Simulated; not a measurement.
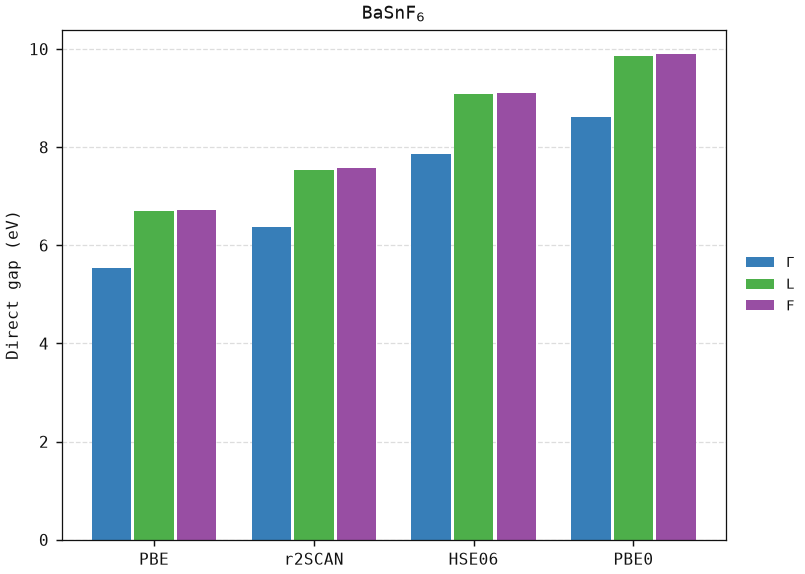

Direct gap at each named k point, by several methods on one cell of BaSnF6, space group R-3 (No. 148), 8 atoms in the primitive cell, relaxed with r2SCAN; a = 7.407 Å, c = 7.383 Å (hexagonal axes). All runs are without spin-orbit coupling and carry no moments. In reduced coordinates of the cell that was run, L is (0.5, 0, 0) and F is (0.5, −0.5, 0). The cell is at 5 GPa in PBE.

### Does HSE06 open these direct gaps by one amount over PBE?

The shifts are +2.31 eV at Γ, +2.39 eV at L and +2.39 eV at F, and at points that aren't plotted +2.42 eV (Z) and +2.41 eV (Q): over the named points that both runs hold, a spread of 0.11 eV on a mean of 2.38 eV, so one shift describes them well.

### How do the methods rank at Γ?

From low to high: PBE 5.54, r2SCAN 6.38, HSE06 7.85, PBE0 8.62 eV.

```csv
method,program,Γ (eV),L (eV),F (eV)
PBE,unnamed code,5.54,6.69,6.71
r2SCAN,unnamed code,6.38,7.54,7.57
HSE06,unnamed code,7.85,9.08,9.10
PBE0,unnamed code,8.62,9.86,9.89
```

Settings. PBE: built-in PAW set, 6×6×6 k mesh, 420 eV cutoff, Fermi-Dirac smearing of 0.02 eV. r2SCAN: built-in PAW set, 6×6×6 k mesh, 500 eV cutoff, fixed occupations. HSE06: built-in PAW set, 4×4×4 k mesh, 420 eV cutoff, fixed occupations. PBE0: built-in PAW set, 4×4×4 k mesh, 420 eV cutoff, fixed occupations.

The cell comes from a database of computed structures, and whether it is the stable form of this composition wasn't checked. r2SCAN, HSE06 and PBE0: the PAW data sets were made with another functional. LDA, GGA and most meta-GGA functionals understate gaps. In reduced coordinates of the cell that was run, Z is (0.5, −0.5, 0.5) and Q is (0.387, 0.387, 0.387).

Wall time of the runs with 8 atoms in the input: PBE band structure, 4.6 s; r2SCAN single point, 7.1 s; HSE06 single point, 75 s; PBE0 single point, 79 s. They ran on 4 threads of Arm Neoverse V2. Launch command: `dft run input.yaml --threads 4 --pin off --max-ram 5529MiB --backend cpu --events-out ev --progress --plain --runs-dir out`. This isn't a like-for-like benchmark. The hosts were shared, and the program was a development build.
